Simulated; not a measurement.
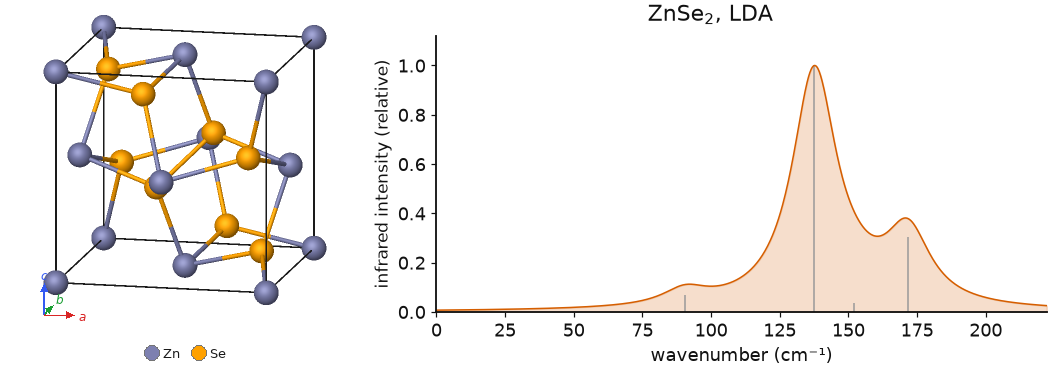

The figure shows the infrared spectrum of the zone-centre phonons for ZnSe₂, space group Pa-3 (No. 205). Lines are broadened by Lorentzians of 20 cm⁻¹ full width; the spectrum is scaled to its strongest line. These are zero-field (TO) frequencies; inactive modes don't show. The conventional cell is drawn beside the plot.

The given structure:
```
Zn Se
1.0
     6.17263    0.00000    0.00000
     0.00000    6.17263    0.00000
     0.00000    0.00000    6.17263
Zn Se
4 8
Cartesian
  3.0863 3.0863 0.0000
  3.0863 0.0000 3.0863
  0.0000 3.0863 3.0863
  0.0000 0.0000 0.0000
  0.6829 5.4897 2.4034
  5.4897 2.4034 0.6829
  2.4034 0.6829 5.4897
  3.7692 3.7692 3.7692
  5.4897 0.6829 3.7692
  0.6829 3.7692 5.4897
  3.7692 5.4897 0.6829
  2.4034 2.4034 2.4034
```

Method: infrared-active and silent optical phonons at the zone centre of an insulator with atoms at rest in the given cell, intensity summed over the level, zero macroscopic field, imaginary frequencies are negative; PAW. Level: LDA, no spin polarisation.

```json
{"setting": "wave cutoff", "value": "420 eV"}
{"setting": "k mesh", "value": "6×6×6"}
{"setting": "occupations", "value": "fixed"}
{"setting": "pressure", "value": "0 GPa"}
```

Which are the strongest infrared lines?

Answer. The strongest infrared line is at 137.6 cm⁻¹, followed by 171.6 (31 % of it) and 90.5 (7 % of it).

Limits of the calculation: a crossing between the sampled k points may be missed; response not fully shown to be converged on the k mesh.

Cost: the LDA phonon run behind this needed 30 min (wall time) on 4 threads of AMD EPYC (Zen 3), with a peak memory of 9 GiB. Command: `dft run input.yaml --threads 4 --pin off --max-ram 12288MiB --backend cpu --events-out ev --progress --plain --runs-dir out`. The host was shared, so the time is rough. The program was a development build.
